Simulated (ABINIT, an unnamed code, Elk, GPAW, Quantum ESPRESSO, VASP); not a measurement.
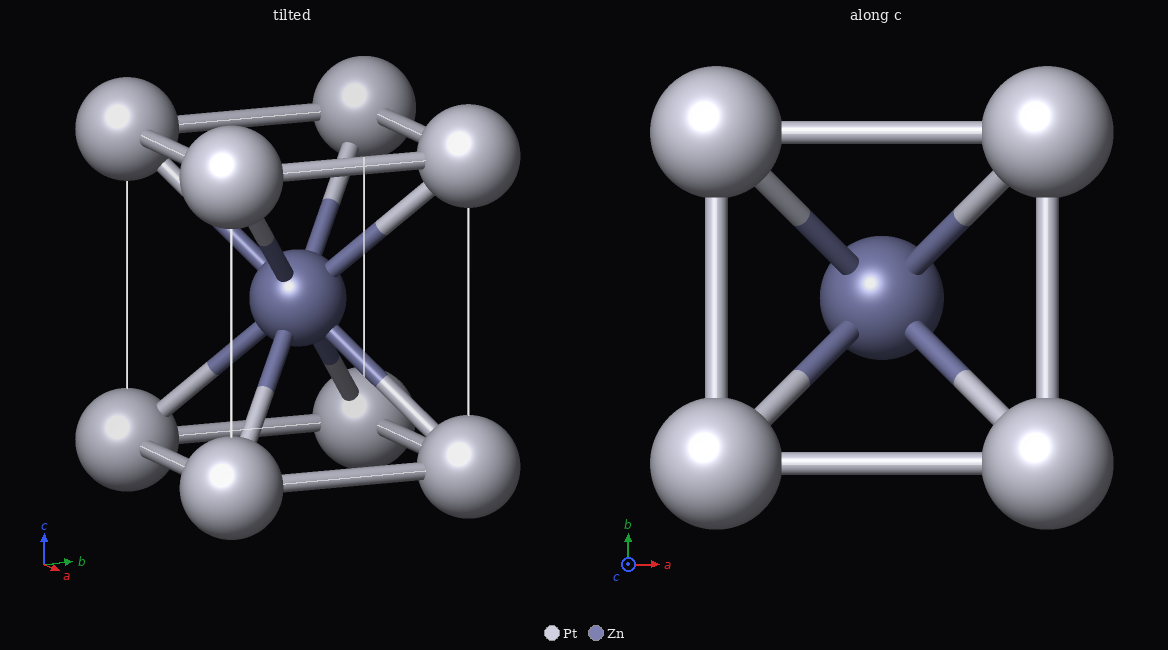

ZnPt, CuAu (L1₀) type, space group P4/mmm (No. 123), a = 2.864 Å, b = 2.864 Å, c = 3.510 Å, α = 90.00°, β = 90.00°, γ = 90.00° (14.40 Å³/atom). Shown here is a ball-and-stick view of the crystal, taken slightly off an axis and along the c axis. Lines trace the edges of the conventional unit cell. The cell is a structure as deposited in the Crystallography Open Database.

The cell was scaled uniformly, at fixed shape and fractional positions, in six programs or potential sets. Alike in all runs: functional PBE; k mesh 9 × 9 × 8 on the run's cell of 2 atoms; occupations fermi-dirac, width 0.05 eV; no spin polarisation; no spin-orbit coupling.

Energies from VASP (PBE potentials, release 64 Pt, Zn):

```tsv
volume (Å³/atom)	E − E(lowest point) (meV/atom)
13.532	52.92
13.820	27.53
14.107	10.91
14.395	2.03
14.683	0.00
14.971	4.02
15.259	13.39
```

Fit a third-order Birch-Murnaghan equation of state to these points.

Answer. V0 = 14.63 Å³/atom, B0 = 175 GPa and B0′ = 5.3. V0 lies 1.6 % above the volume of the cell as given.

The same fit in all programs:

| program | V0 (Å³/atom) | B0 (GPa) | B0′ |
| --- | --- | --- | --- |
| VASP (PBE potentials, release 64 Pt, Zn) | 14.63 | 175 | 5.3 |
| unnamed-code LAPW (all-electron) | 14.60 | 175 | 5.2 |
| Quantum ESPRESSO (SSSP 1.3 efficiency) | 14.59 | 175 | 5.2 |
| GPAW (PAW data 1.2.1) | ? | ? | ? |
| Elk (all-electron) | 14.60 | 175 | 5.2 |
| ABINIT (JTH PAW PBE v2.0) | 14.60 | 175 | 5.6 |

Estimate the row of GPAW (PAW data 1.2.1).

Answer. V0 = 14.58 Å³/atom, B0 = 174 GPa and B0′ = 5.2. The other rows span 14.59 to 14.63 Å³/atom and 175 to 175 GPa.

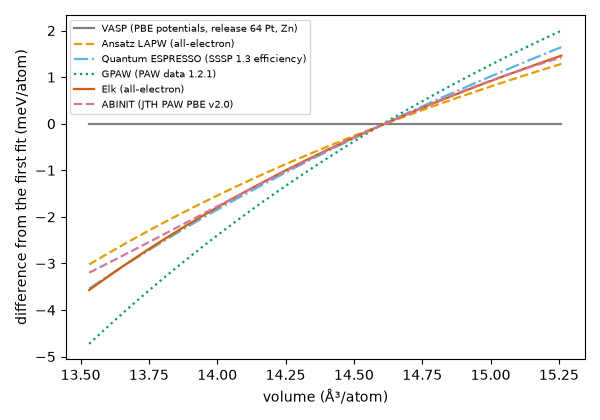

Each fitted curve, counted from its own minimum, less that of VASP (PBE potentials, release 64 Pt, Zn). With one functional throughout, the spread comes from potentials, basis sets and numerical settings; B0′ is uncertain by a few tenths over so narrow a range.

Caveat: the cell was scaled at fixed shape and fractional positions, which overstates the stiffness of a crystal with free parameters, most of all of layers and chains.

How long it took:

- VASP: on 1 core of an Intel Xeon Platinum 8559C (Emerald Rapids), started by `mpirun -np 1 vasp_std > vasp.out`.
- unnamed code: 113 s of wall time on 1 thread of an Intel Xeon 6975P-C (Granite Rapids).
- Quantum ESPRESSO: on 1 thread of an Arm Neoverse V1, started by `OMP_NUM_THREADS=1 pw.x -in pw.in > pw.out`.
- GPAW: on 1 thread of an Arm Neoverse V1, started by `OMP_NUM_THREADS=1 python run.py`.
- Elk: on 4 threads of an Arm Neoverse V2, started by `OMP_NUM_THREADS=4 elk`.
- ABINIT: on 1 thread of an Arm Neoverse V1, started by `abinit run.abi > log 2>&1`.

Each run was timed once on a host shared with other jobs, which can slow it. The unnamed code's time covers its whole scan over volumes. A time includes anything else that the run computed. The unnamed code was a development build. The version of Quantum ESPRESSO was 7.5.
